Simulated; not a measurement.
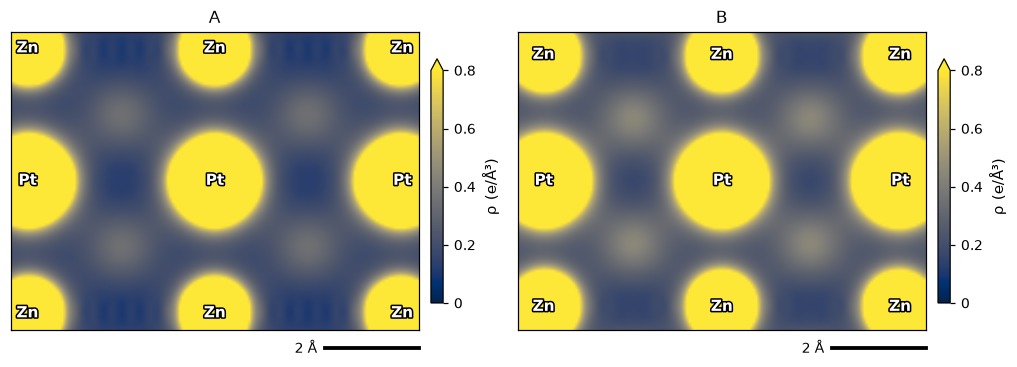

ZnPt₃. The valence pseudo-density of two cells that differ in size, on the (110) plane of each (indices in the axes of the calculation cell), at one length scale and on one colour scale; one has 13.7 and the other 15.9 Å³ an atom.

Space group Pm-3m.

Theory: DFT PBEsol, scalar-relativistic, plane waves, PAW.

Core electrons are frozen (PAW), and the valence fields are smoothed inside the atomic spheres.

The larger cell:

```yaml
crystal:
  lattice:
    - [3.99093, 0.00000, 0.00000]
    - [0.00000, 3.99093, 0.00000]
    - [0.00000, 0.00000, 3.99093]
  atoms:
    - { symbol: Zn, position: [0.00000, 0.00000, 0.00000] }
    - { symbol: Pt, position: [0.00000, 0.50000, 0.50000] }
    - { symbol: Pt, position: [0.50000, 0.00000, 0.50000] }
    - { symbol: Pt, position: [0.50000, 0.50000, 0.00000] }
```

The smaller cell: a = 3.797 Å, b = 3.797 Å, c = 3.797 Å, α = 90.00°, β = 90.00°, γ = 90.00°.

### Which is the denser cell? Describe the effect of the change.

Panel B is the smaller cell, by 14 % in volume. From the larger cell to the smaller, the shortest Zn–Pt contact goes from 2.82 to 2.69 Å, and the density at its midpoint from 0.26 to 0.33 e/Å³; the pressure goes from −17 to 17 GPa.

Of two timed runs behind this (PBEsol single point; inputs of 4 atoms), the shorter needed 18 s of wall time and the longer 21 s, on one thread of Arm Neoverse V1. Launch command: `dft run input.yaml --threads 1 --pin off --max-ram 2560MiB --backend cpu --events-out ev --progress --plain --runs-dir out`. The hosts were shared with other jobs. The program was a development build.
